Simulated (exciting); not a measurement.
# A series of single points on Re

System: Re (P6₃/mmc, 2 atoms in the cell).
Method: Kohn-Sham DFT of a periodic cell, PBEsol, all-electron LAPW+lo, shipped species files, no spin polarisation (exciting sodium).

The 7 runs differ only in the geometry, by an even scaling of the cell at fixed fractional positions. The structure derives from an entry of the Crystallography Open Database.

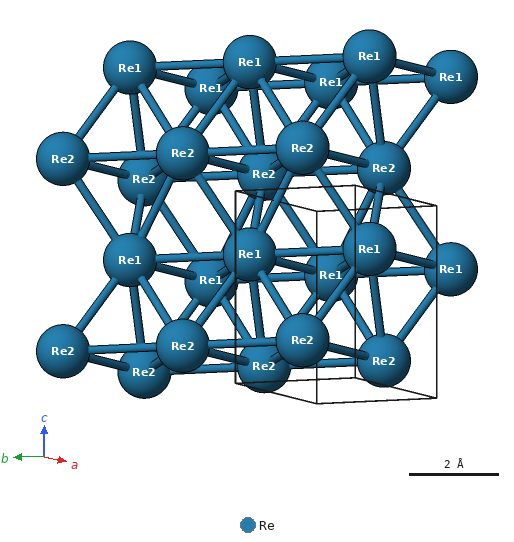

Figure 1. The structure of run 4 (ball-and-stick view of the cell of the calculation, repeated 2 × 3 × 2, seen at an oblique angle; atoms are numbered from 1 in the order of the input). An atom can appear more than once, as a periodic image.

### Input of run 4
```
<input>
  <title>Re</title>
  <structure speciespath="./" tshift="false">
    <crystal scale="1">
      <basevect>5.217155884867 0.000000000000 0.000000000000</basevect>
      <basevect>-2.608577942433 4.518189531858 0.000000000000</basevect>
      <basevect>0.000000000000 0.000000000000 8.424777008807</basevect>
    </crystal>
    <species speciesfile="Re.xml" rmt="2.3">
      <atom coord="0.666666666700 0.333333333300 0.750000000000"/>
      <atom coord="0.333333333300 0.666666666700 0.250000000000"/>
    </species>
  </structure>
  <groundstate do="fromscratch" ngridk="11 11 6" rgkmax="9" gmaxvr="14" lmaxapw="10" lmaxmat="10" lmaxvr="8" xctype="GGA_PBE_SOL" stype="Fermi Dirac" swidth="0.00183747" nempty="18" ValenceRelativity="iora*" epsengy="1e-05" epspot="1e-05" maxscl="60" tforce="true" outputlevel="normal"/>
</input>
```

Command:
```bash
OMP_NUM_THREADS=1 exciting_smp
```

Lattice vectors (Å) and fractional positions of run 4:
```
   2.760800    0.000000    0.000000
  -1.380400    2.390923    0.000000
   0.000000    0.000000    4.458200
Re  0.666667  0.333333  0.750000
Re  0.333333  0.666667  0.250000
```

Run 3 has the same physical settings and fractional positions; its lattice vectors (Å) are:
```
   2.742271    0.000000    0.000000
  -1.371135    2.374876    0.000000
   0.000000    0.000000    4.428278
```

### Results, with one run withheld

```tsv
run	volume per atom (Å³)	free energy per atom, from the lowest run given (meV)
1	13.831	49.03
2	14.125	16.32
3	14.420	?
4	14.714	0.00
5	15.008	13.60
6	15.303	38.86
7	15.597	75.57
```

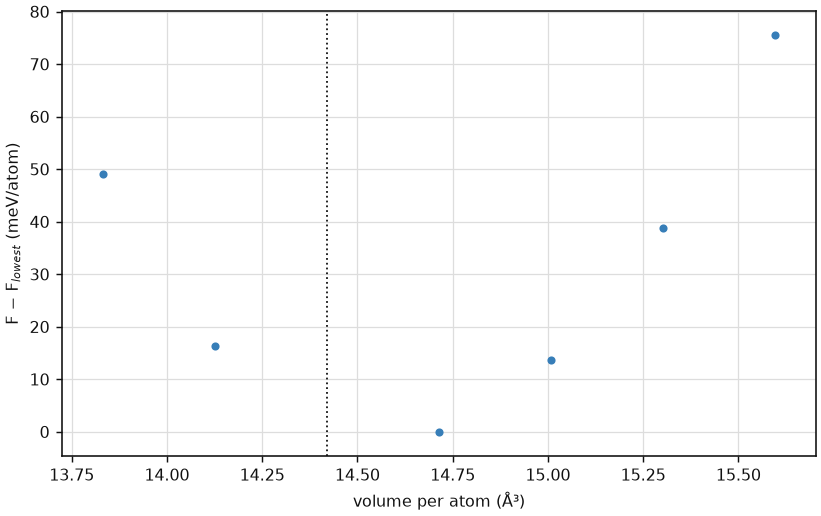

Figure 2. Free energy per atom of the runs given; the dotted line marks run 3.

Estimate the energy of run 3 from the others.

A cubic polynomial in V^(−2/3) (the Birch–Murnaghan form), fitted to the 6 runs given, misses them by at most 0.21 meV per atom. With x = V^(−2/3) − 0.16633 Å⁻², it reads F = 0.81529 − 3592.6 x + 1.4088e+06 x² + 1.8121e+06 x³ (meV per atom). At run 3 it gives 0.54 meV per atom, and the run itself gives 0.64. The fit has its minimum at 14.574 Å³ per atom, where V d²F/dV² gives 389 GPa. Cell shape and fractional positions are held, so this is the stiffness under even scaling; the relaxed bulk modulus wasn't computed.

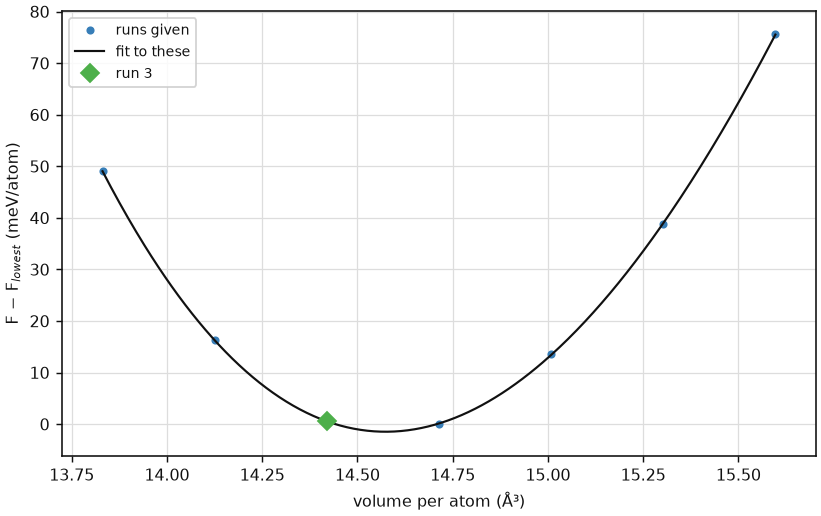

Figure 3. The fit and the withheld run.

### Some lines of the output (run 3)
```
[...]
 DOS at Fermi energy (states/Ha/cell)       :        40.13757597
 Absolute change in total energy   (target) :  0.104087E-03  ( 0.100000E-04)
 Total energy                               :    -33426.38333456
 Fermi energy                               :         0.59738914
 DOS at Fermi energy (states/Ha/cell)       :        40.13755971
 Absolute change in total energy   (target) :  0.198097E-04  ( 0.100000E-04)
 Total energy                               :    -33426.38333927
 DOS at Fermi energy (states/Ha/cell)       :        40.13755777
 Absolute change in total energy   (target) :  0.471293E-05  ( 0.100000E-04)
 Total energy                               :    -33426.38333984
 DOS at Fermi energy (states/Ha/cell)       :        40.13755795
 Absolute change in total energy   (target) :  0.569329E-06  ( 0.100000E-04)
 Total energy                               :    -33426.38333922
 DOS at Fermi energy (states/Ha/cell)       :        40.13755843
```

Notes: Spin–orbit coupling is left out, which matters for Re.

Wall times with 2 atoms in the input: PBEsol single point, 3 min; PBEsol equation of state (6 runs), 2.7 to 3.4 min each. They ran on one thread of Arm Neoverse N1. The times give a sense of scale, and aren't a controlled comparison. The hosts were shared with other jobs.
